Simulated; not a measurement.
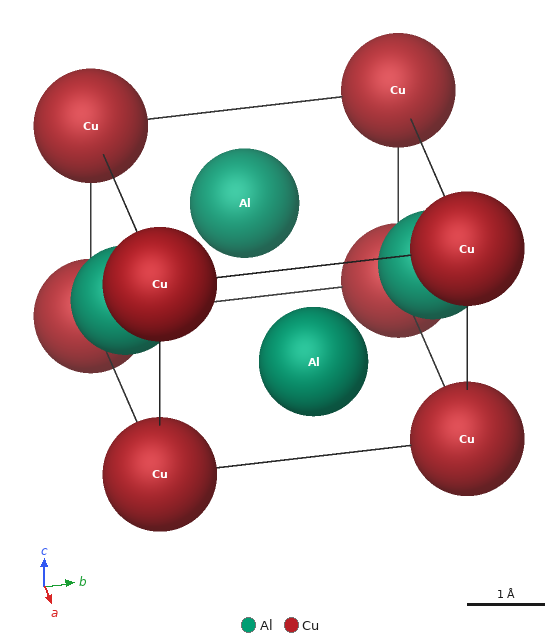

The starting point is a symmetric starting cell of Al$_{2}$Cu. A spheres-only model of the cell of the calculation, seen from a free direction.

Method: DFT PBEsol, scalar-relativistic, plane waves, PAW. (plane-wave cutoff 420 eV; k-point mesh 10 × 10 × 14; occupations gaussian; smearing width 0.1 eV; no spin polarisation)

Now this is done to it. The cell is strained by +0.6 % along b, +0.2 % along a, −5.6 % along c (volume −4.9 %) and atoms are displaced by up to 0.08 Å (root mean square over those that move 0.06 Å) relative to the cell: Al2 0.08 Å along +c, Cu3 0.05 Å along −c. No relaxation follows. The starting cell wasn't computed here and needn't be at equilibrium, so pressure and forces aren't due to the change alone.

Input
```yaml
crystal:
  lattice:
    - [4.1131871049, 0.0, 0.0]
    - [0.0, 4.1279247083, 0.0]
    - [0.0, 0.0, 2.7286766437]
  atoms:
    - { symbol: Al, position: [0.5, 0.0, 0.4901374731] }
    - { symbol: Al, position: [0.0, 0.5, 0.5288687826] }
    - { symbol: Cu, position: [0.0, 0.0, -0.0190062557] }
basis:
  ecutwfc: 420
kpoints:
  mp_grid: { grid: [10, 10, 14] }
hamiltonian:
  xc: pbesol
scf:
  occupations: { method: gaussian, width: 0.1 }
output:
  forces: true
  stress: true
  eigenvalues: true
```

Command:
```bash
dft run input.yaml --threads 1 --pin off --max-ram 1331MiB --backend cpu --events-out ev --progress --plain --runs-dir out
```

Q: What does the calculation give for the changed structure?

A: The pressure is 3.3 GPa (not all of it need come from the change, since the unchanged cell can be under pressure at this level too). The principal stresses (compression positive) are 6.1 GPa along c and 2.0 GPa across it. The largest force is 0.49 eV/Å, on Cu3, along +c. The forces mostly point back along the displacements (cosine −0.89). Near-neighbour distances before and after: Al–Al 2.899 → 2.729 to 2.916 Å, Cu–Cu 2.891 → 2.729 Å, Al–Cu 2.511 → 2.405 to 2.549 Å. The space group (tolerance 0.01 Å) goes from P4/mmm (No. 123) to Pmm2 (No. 25).

The changed structure in the same view:

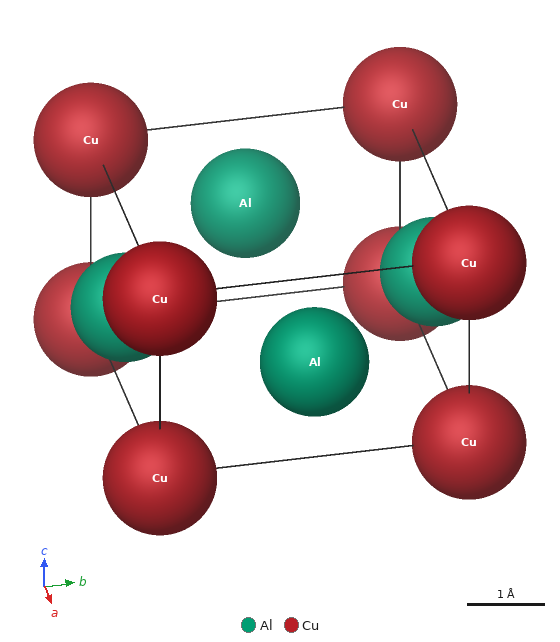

The PBEsol single point behind this (3 atoms in its input) needed 60 s (wall time) on one thread (processor not recorded). The program was a development build.
